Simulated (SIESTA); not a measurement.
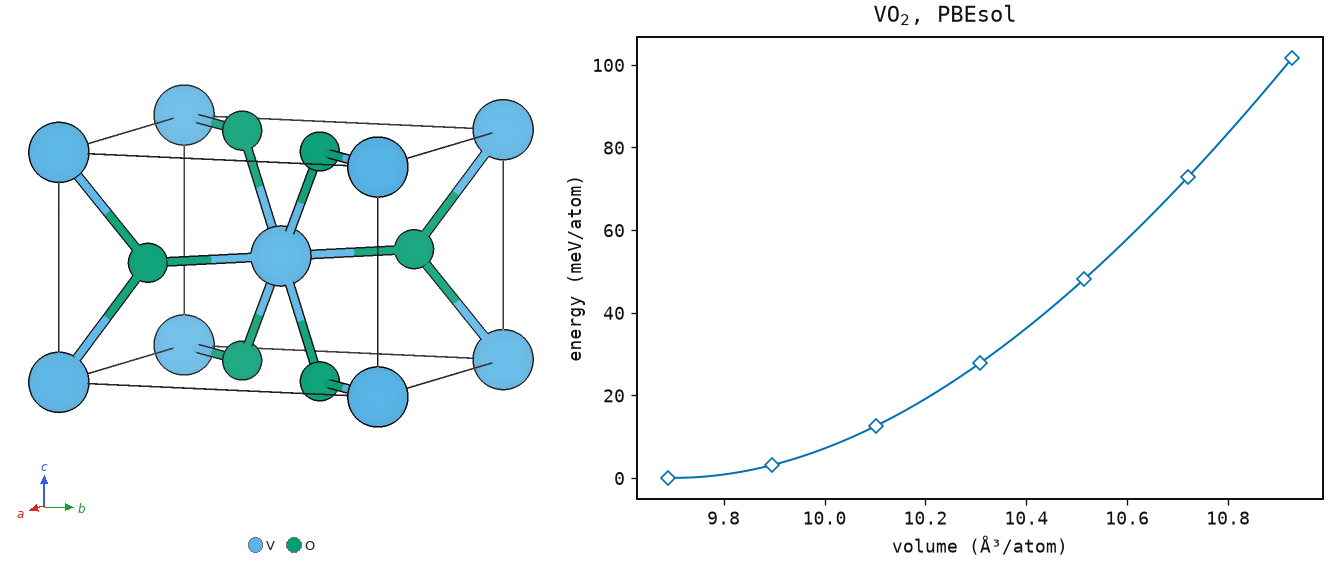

**Figure.** Energy against volume for VO₂, space group P4_2/mnm (No. 136). The conventional cell is drawn beside the plot.

A third-order Birch–Murnaghan fit gives V0 = 9.70 Å³/atom, B0 = 262 GPa and B′ = 4.6. The energy rises from 0 meV/atom at volume 9.69 Å³/atom to 102 meV/atom at 10.93 Å³/atom.

How it was computed, with SIESTA 5.4.2: DFT in numerical atomic orbitals with pseudopotentials, collinear spins; energies at scaled volumes of the given cell, shape and fractions fixed, counted from the fit's minimum, third-order Birch-Murnaghan fit. Level: PBEsol, collinear spin.

```csv
setting,value
k mesh,4×4×6
occupations,Fermi–Dirac
smearing width,0.05 eV
potentials,"PseudoDojo 0.4 standard, converted to PSML, two zetas on semicore shells"
program settings,"basis DZP, mesh cutoff 800 Ry"
```

Cell as given: a = 4.507 Å, b = 4.507 Å, c = 3.044 Å, α = 90.00°, β = 90.00°, γ = 90.00°; 6 atoms.

Note: the fit and the printed pressures don't fully agree, or the minimum lies near the end of the range; shape and atomic fractions are frozen while scaling, which makes layered, chain and framework solids too stiff.

Run time: the PBEsol equation of state behind this (6 atoms in its input) took 15 min of wall time on one thread of Intel Xeon 6975P-C (Granite Rapids). The host was shared, so the time is rough.
